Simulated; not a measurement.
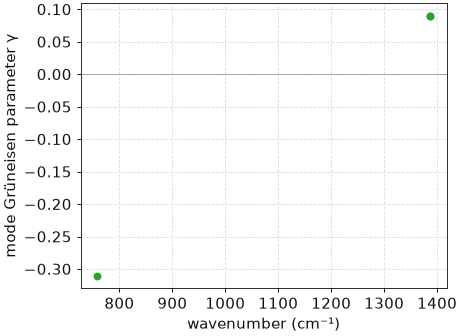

The picture above shows the mode Grüneisen parameters against frequency for BN, space group R3m (No. 160).

The given structure:
```xyz
2
Lattice="1.2443 0.7184 3.2241 -1.2443 0.7184 3.2241 0.0000 -1.4368 3.2241" Properties=species:S:1:pos:R:3 pbc="T T T"
B     0.0000    0.0000    9.6698
N     0.0000    0.0000    3.2179
```

How it was computed, with an electronic-structure code: mode Grüneisen parameters, minus d ln(frequency) over d ln(volume), from cells at 0.98 and 1.02 times the rest volume with shape and atoms relaxed, modes matched by rank; plane waves with PAW datasets, Γ-centred k mesh. Level: LDA, no spin polarisation.

wave cutoff 420 eV; k mesh 12×12×12; occupations fixed; phonon method linear response; q mesh 1×1×1.

**What range do the mode Grüneisen parameters cover, and does any mode soften under pressure?**

They run from −0.31 to 0.09; 1 of the 3 modes have negative values and soften under compression.

Time and hardware: 6 timed runs behind this needed 11 to 37 s of wall time each (median 22 s), on one thread of AMD EPYC (Zen 3) or Intel Xeon 6975P-C (Granite Rapids). The hosts were shared, and the program was a development build.
